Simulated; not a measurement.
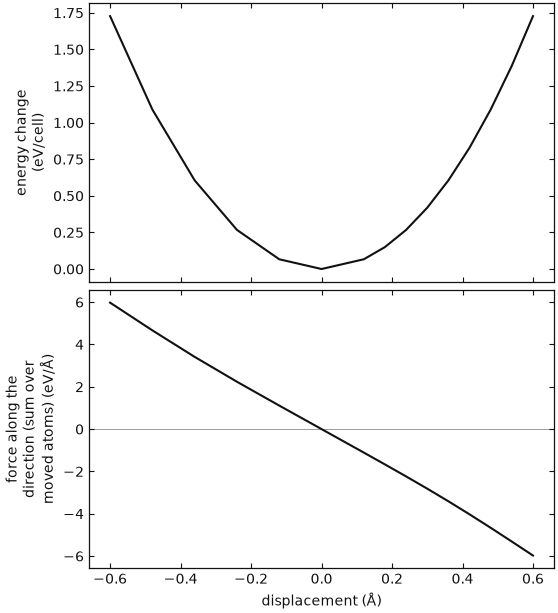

The figure shows the energy change and force along the direction (sum over moved atoms) against displacement for TiAl₃, space group Pm-3m (No. 221).

Structure:
```yaml
crystal:
  lattice:
    - [3.94834, 0.00000, 0.00000]
    - [0.00000, 3.94834, 0.00000]
    - [0.00000, 0.00000, 3.94834]
  atoms:
    - { symbol: Ti, position: [0.00000, 0.00000, 0.00000] }
    - { symbol: Al, position: [0.50000, 0.50000, 0.00000] }
    - { symbol: Al, position: [0.50000, 0.00000, 0.50000] }
    - { symbol: Al, position: [0.00000, 0.50000, 0.50000] }
```

Computed with an electronic-structure code: one atom of a crystal moved along a line, all else fixed, by plane-wave density functional theory with PAW datasets, free energies less that of the undisturbed cell; scalar-relativistic. Level: PBEsol, no spin polarisation.

wave cutoff 420 eV; k mesh 12×12×12; occupations Gaussian; smearing width 0.15 eV; k shift (0, 0, 0) (mesh steps); start relaxed; moved atom 1; direction (−1, 0, 0) (Cartesian unit vector).

The points at displacement −0.48, −0.24, 0.12, 0.36 and 0.6 follow from computed ones by symmetry.

Question: Does the undistorted structure sit at the bottom of the curve?

Answer: Yes: the energy rises on both sides of the starting structure, which is therefore a minimum along this path.

Question: What does the force along the direction (sum over moved atoms) do across the range?

Answer: It falls from 6.0 eV/Å at displacement −0.60 Å to −6.0 eV/Å at 0.60 Å, and changes sign near 0.00 Å.

Question: What does the calculation give for the harmonic force constant k (E = k x²/2 near the start)?

Answer: 9.23 eV/Å².

Cost: 10 of the runs behind this (PBEsol single point; inputs of 4 atoms) took 2.2 to 10 s of wall time each (median 7.9 s), on one thread of Intel Xeon 6975P-C (Granite Rapids). Launch command: `dft run input.yaml --threads 1 --pin off --max-ram 2560MiB --backend cpu --events-out ev --progress --plain --runs-dir out`. The hosts were shared with other jobs. The program was a development build.
